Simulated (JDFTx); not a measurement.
**WC: geometry relaxation (part 1 of 2)**

- system: WC (P-6m2, 2 atoms in the cell)
- method: Kohn-Sham DFT of a periodic cell, LDA, PseudoDojo-SR-LDA-0.4.1-standard, no spin polarisation (JDFTx 1.7.0 (patched build))

The structure derives from an entry of the Crystallography Open Database.

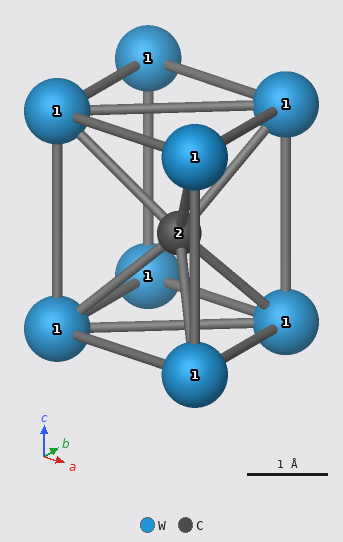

**Figure 1.** The input geometry (ball-and-stick view of the cell of the calculation, seen slightly off an axis; atoms are numbered from 1 in the order of the input).

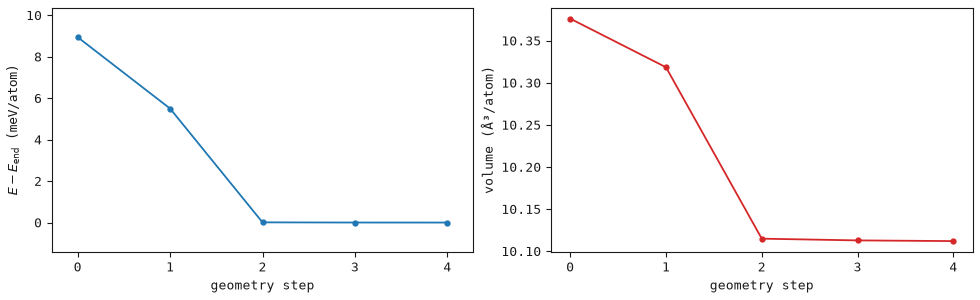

**Figure 2.** Progress of the relaxation, step by step (steps are counted from 0).

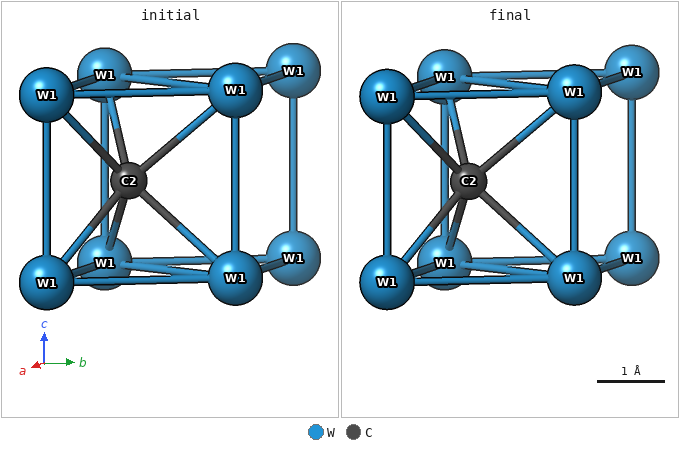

**Figure 3.** Before (left) and after (right) the relaxation, at one scale (ball-and-stick view of the cell of the calculation, seen slightly off an axis). After 4 geometry steps the energy has fallen by 8.9 meV per atom. All forces vanish by symmetry, so only the cell relaxes. No atom moves by more than 0.005 Å relative to the cell. The volume changes by −2.5 %, with a 2.907 → 2.883 Å (−0.8 %), b 2.906 → 2.883 Å (−0.8 %), c 2.837 → 2.810 Å (−0.9 %). Distances before and after: W1–W1 2.837 → 2.810 Å, W1–C2 2.197 → 2.178 Å. The space group stays P-6m2 (No. 187). (Atoms are counted from 1 in the order of the input.)

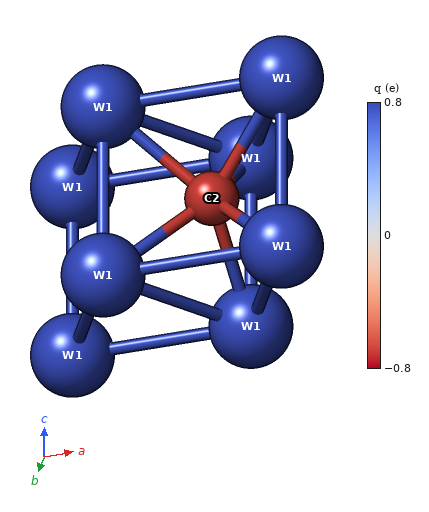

**Figure 4.** Löwdin charges, as the colour of each atom (ball-and-stick view of the cell of the calculation, seen at an oblique angle; atoms are numbered from 1 in the order of the input). By element: W +0.76 and C −0.68 e.

The input and output of the run follow.

The input
```
lattice \
    5.4924889812    -2.7462444906     0.0000000000 \
    0.0000000000     4.7566349877     0.0000000000 \
    0.0000000000     0.0000000000     5.3603971251
coords-type Cartesian
ion W      0.0000000000     0.0000000000     0.0000000000 1
ion C      2.7462444909     1.5855449958     2.6801985626 1

ion-species pseudo/W.upf
ion-species pseudo/C.upf
elec-cutoff 41 328
elec-ex-corr lda-PW
kpoint-folding 10 10 9
elec-smearing Fermi 0.0018374661
elec-n-bands 15
electronic-SCF nIterations 100 energyDiffThreshold 1e-09
electronic-minimize nIterations 30 energyDiffThreshold 1e-7
forces-output-coords Cartesian
lattice-minimize nIterations 40 energyDiffThreshold 1e-6

dump-name run.$VAR
dump End Ecomponents EigStats BandEigs Kpoints Forces Stress
```

Command:
```bash
jdftx -c 1 -i WC.in -o WC.out
```

Log
```
*************** JDFTx 1.7.0 (patched build) ***************

Input parsed successfully to the following command list (including defaults):
[... the input with its defaults ...]

---------- Setting up symmetries ----------

Found 24 point-group symmetries of the bravais lattice
Found 12 space-group symmetries with basis
Applied RMS atom displacement 1.60078e-10 bohrs to make symmetries exact.

---------- Initializing the Grid ----------
R =
[      5.49249     -2.74624            0  ]
[            0      4.75663            0  ]
[            0            0       5.3604  ]
unit cell volume = 140.044
G =
[    1.14396   0.660465         -0  ]
[          0    1.32093          0  ]
[          0         -0    1.17215  ]
Minimum fftbox size, Smin = [  48  48  44  ]
Chosen fftbox size, S = [  48  48  48  ]

---------- Initializing tighter grid for wavefunction operations ----------
R =
[      5.49249     -2.74624            0  ]
[            0      4.75663            0  ]
[            0            0       5.3604  ]
unit cell volume = 140.044
G =
[    1.14396   0.660465         -0  ]
[          0    1.32093          0  ]
[          0         -0    1.17215  ]
Minimum fftbox size, Smin = [  32  32  32  ]
Chosen fftbox size, S = [  32  32  32  ]

---------- Exchange Correlation functional ----------
Initalized Slater LDA exchange.
Initalized Perdew-Wang LDA correlation.

---------- Setting up pseudopotentials ----------
Width of ionic core gaussian charges (only for fluid interactions / plotting) set to 0

Reading pseudopotential file 'pseudo/W.upf':
  'W' pseudopotential, 'SLA  PW   NOGX NOGC' functional
  Generated using ONCVPSP code by D. R. Hamann
  14 valence electrons, 4 orbitals, 8 projectors, 1001 radial grid points, with lMax = 3
    5S    l: 0   occupation:  2.0   eigenvalue: -2.914152
    5P    l: 1   occupation:  6.0   eigenvalue: -1.594402
    5D    l: 2   occupation:  4.0   eigenvalue: -0.171959
    6S    l: 0   occupation:  2.0   eigenvalue: -0.216937
  Core radius for overlap checks: 2.00 bohrs.

Reading pseudopotential file 'pseudo/C.upf':
  'C' pseudopotential, 'SLA  PW   NOGX NOGC' functional
  Generated using ONCVPSP code by D. R. Hamann
  4 valence electrons, 2 orbitals, 4 projectors, 1001 radial grid points, with lMax = 1
    2S    l: 0   occupation:  2.0   eigenvalue: -0.501235
    2P    l: 1   occupation:  2.0   eigenvalue: -0.199029
  Core radius for overlap checks: 1.21 bohrs.

Initialized 2 species with 2 total atoms.

Folded 1 k-points by 10x10x9 to 900 k-points.

---------- Setting up k-points, bands, fillings ----------
Adding inversion symmetry to k-mesh for non-inversion-symmetric unit cell.
Reduced to 70 k-points under symmetry.
Computing the number of bands and number of electrons
Calculating initial fillings.
nElectrons:  18.000000   nBands: 15   nStates: 70

----- Setting up reduced wavefunction bases (one per k-point) -----
average nbasis = 1756.121 , ideal nbasis = 1756.046

---------- Setting up ewald sum ----------
Optimum gaussian width for ewald sums = 1.845697 bohr.
Real space sum over 1331 unit cells with max indices [  5  5  5  ]
Reciprocal space sum over 2197 terms with max indices [  6  6  6  ]

---------- Allocating electronic variables ----------
Initializing wave functions:  linear combination of atomic orbitals
Note: number of bands (15) exceeds available atomic orbitals (14)
W pseudo-atom occupations:   s ( 2 2 )  p ( 6 )  d ( 4 )
C pseudo-atom occupations:   s ( 2 )  p ( 2 )
	FillingsUpdate:  mu: +0.736772423  nElectrons: 18.000000
LCAOMinimize: Iter:   0  F: -74.8337023912059323  |grad|_K:  7.241e-03  alpha:  1.000e+00
	FillingsUpdate:  mu: +0.765214117  nElectrons: 18.000000
LCAOMinimize: Iter:   1  F: -74.9663919764763165  |grad|_K:  6.506e-04  alpha:  2.777e-01  linmin: -4.711e-01  cgtest:  9.323e-01
LCAOMinimize: Encountered beta<0, resetting CG.
[... 6 lines of inner loops ...]
LCAOMinimize: Iter:   4  F: -74.9673913221552795  |grad|_K:  1.811e-07  alpha:  8.881e-01  linmin: -1.115e-04  cgtest:  3.806e-04
	FillingsUpdate:  mu: +0.767599018  nElectrons: 18.000000
LCAOMinimize: Iter:   5  F: -74.9673913222754180  |grad|_K:  9.708e-08  alpha:  4.708e-01  linmin:  5.715e-04  cgtest: -1.518e-03
LCAOMinimize: Converged (|Delta F|<1.000000e-06 for 2 iters).

--------- Lattice Minimization ---------

-------- Electronic minimization -----------
Will mix electronic density at each iteration.
	FillingsUpdate:  mu: +0.767599018  nElectrons: 18.000000
	FillingsUpdate:  mu: +0.749642005  nElectrons: 18.000000
SCF: Cycle:  0   F: -75.028851963553578   dF: -6.146e-02   |Residual|: 6.703e-02   |deigs|: 8.307e-02
	FillingsUpdate:  mu: +0.745234736  nElectrons: 18.000000
SCF: Cycle:  1   F: -75.030403729811027   dF: -1.552e-03   |Residual|: 3.184e-02   |deigs|: 7.997e-03
	FillingsUpdate:  mu: +0.741173439  nElectrons: 18.000000
SCF: Cycle:  2   F: -75.030717281644996   dF: -3.136e-04   |Residual|: 5.047e-03   |deigs|: 6.527e-03
	FillingsUpdate:  mu: +0.741409249  nElectrons: 18.000000
SCF: Cycle:  3   F: -75.030731545722801   dF: -1.426e-05   |Residual|: 2.578e-03   |deigs|: 5.325e-04
	FillingsUpdate:  mu: +0.741691784  nElectrons: 18.000000
SCF: Cycle:  4   F: -75.030733193902194   dF: -1.648e-06   |Residual|: 7.724e-04   |deigs|: 4.933e-04
	FillingsUpdate:  mu: +0.741587449  nElectrons: 18.000000
SCF: Cycle:  5   F: -75.030733561209544   dF: -3.673e-07   |Residual|: 1.571e-04   |deigs|: 1.792e-04
	FillingsUpdate:  mu: +0.741582925  nElectrons: 18.000000
SCF: Cycle:  6   F: -75.030733585315858   dF: -2.411e-08   |Residual|: 1.079e-04   |deigs|: 2.400e-05
	FillingsUpdate:  mu: +0.741596614  nElectrons: 18.000000
SCF: Cycle:  7   F: -75.030733596314548   dF: -1.100e-08   |Residual|: 2.149e-05   |deigs|: 2.556e-05
	FillingsUpdate:  mu: +0.741598703  nElectrons: 18.000000
SCF: Cycle:  8   F: -75.030733598086229   dF: -1.772e-09   |Residual|: 4.502e-06   |deigs|: 4.191e-06
	FillingsUpdate:  mu: +0.741599325  nElectrons: 18.000000
SCF: Cycle:  9   F: -75.030733598537026   dF: -4.508e-10   |Residual|: 3.766e-06   |deigs|: 2.153e-06
	FillingsUpdate:  mu: +0.741598642  nElectrons: 18.000000
SCF: Cycle: 10   F: -75.030733598668462   dF: -1.314e-10   |Residual|: 1.265e-06   |deigs|: 2.405e-06
SCF: Converged (|Delta E|<1.000000e-09 for 2 iters).

Setting wave functions to eigenvectors of Hamiltonian
# Lattice vectors:
R =
[      5.49249     -2.74624            0  ]
[            0      4.75663            0  ]
[            0            0       5.3604  ]
unit cell volume = 140.044

# Strain tensor in Cartesian coordinates:
[            0            0            0  ]
[            0            0            0  ]
[            0            0            0  ]

# Stress tensor in Cartesian coordinates [Eh/a0^3]:
[  0.000328385            0            0  ]
[            0  0.000328385            0  ]
[            0            0  0.000416539  ]

# Ionic positions in cartesian coordinates:
ion W   0.000000000150000  -0.000000000050000   0.000000000025000 1
ion C   2.746244490750000   1.585544995850000   2.680198562575000 1

# Forces in Cartesian coordinates:
force W   0.000000000000000   0.000000000000000   0.000000000000000 1
force C  -0.000000000000000   0.000000000000000   0.000000000000000 1

# Energy components:
   Eewald =      -66.0113243272684116
       EH =        8.7642801448566843
     Eloc =      -43.0188504436368859
      Enl =       12.4869444829359644
      Exc =      -18.6339839121078406
 Exc_core =        6.9456321255648055
       KE =       24.4366362181542520
-------------------------------------
     Etot =      -75.0306657115014275
       TS =        0.0000678871670349
-------------------------------------
        F =      -75.0307335986684620

LatticeMinimize: Iter:   0  F: -75.030733598668462  |grad|_K:  1.682e-02

#--- Lowdin population analysis ---
# oxidation-state W +0.767
# oxidation-state C -0.691

-------- Electronic minimization -----------
Will mix electronic density at each iteration.
	FillingsUpdate:  mu: +0.741598642  nElectrons: 18.000000
	FillingsUpdate:  mu: +0.746457171  nElectrons: 18.000000
SCF: Cycle:  0   F: -75.030977279107049   dF: -1.582e-06   |Residual|: 2.139e-03   |deigs|: 7.047e-06
	FillingsUpdate:  mu: +0.746317603  nElectrons: 18.000000
SCF: Cycle:  1   F: -75.030986211389788   dF: -8.932e-06   |Residual|: 6.041e-04   |deigs|: 3.635e-04
	FillingsUpdate:  mu: +0.746345883  nElectrons: 18.000000
SCF: Cycle:  2   F: -75.030986765064299   dF: -5.537e-07   |Residual|: 1.600e-04   |deigs|: 6.456e-05
	FillingsUpdate:  mu: +0.746350253  nElectrons: 18.000000
SCF: Cycle:  3   F: -75.030986777861315   dF: -1.280e-08   |Residual|: 2.869e-05   |deigs|: 5.083e-06
	FillingsUpdate:  mu: +0.746349574  nElectrons: 18.000000
SCF: Cycle:  4   F: -75.030986780707352   dF: -2.846e-09   |Residual|: 8.332e-06   |deigs|: 2.855e-06
	FillingsUpdate:  mu: +0.746350346  nElectrons: 18.000000
SCF: Cycle:  5   F: -75.030986781118997   dF: -4.116e-10   |Residual|: 2.004e-06   |deigs|: 1.585e-06
	FillingsUpdate:  mu: +0.746350365  nElectrons: 18.000000
SCF: Cycle:  6   F: -75.030986781232457   dF: -1.135e-10   |Residual|: 1.056e-06   |deigs|: 2.696e-07
SCF: Converged (|Delta E|<1.000000e-09 for 2 iters).

Setting wave functions to eigenvectors of Hamiltonian
# Lattice vectors:
R =
[      5.48312     -2.74156            0  ]
[            0      4.74852            0  ]
[            0            0       5.3488  ]
unit cell volume = 139.265

# Strain tensor in Cartesian coordinates:
[  -0.00170532            0            0  ]
[            0  -0.00170532            0  ]
[            0            0   -0.0021631  ]

# Stress tensor in Cartesian coordinates [Eh/a0^3]:
[  0.000261791            0            0  ]
[            0  0.000261791            0  ]
[            0            0  0.000326606  ]

# Ionic positions in cartesian coordinates:
ion W   0.000000000149744  -0.000000000049915   0.000000000024946 1
ion C   2.741561270472169   1.582841137362196   2.674401014652013 1
```
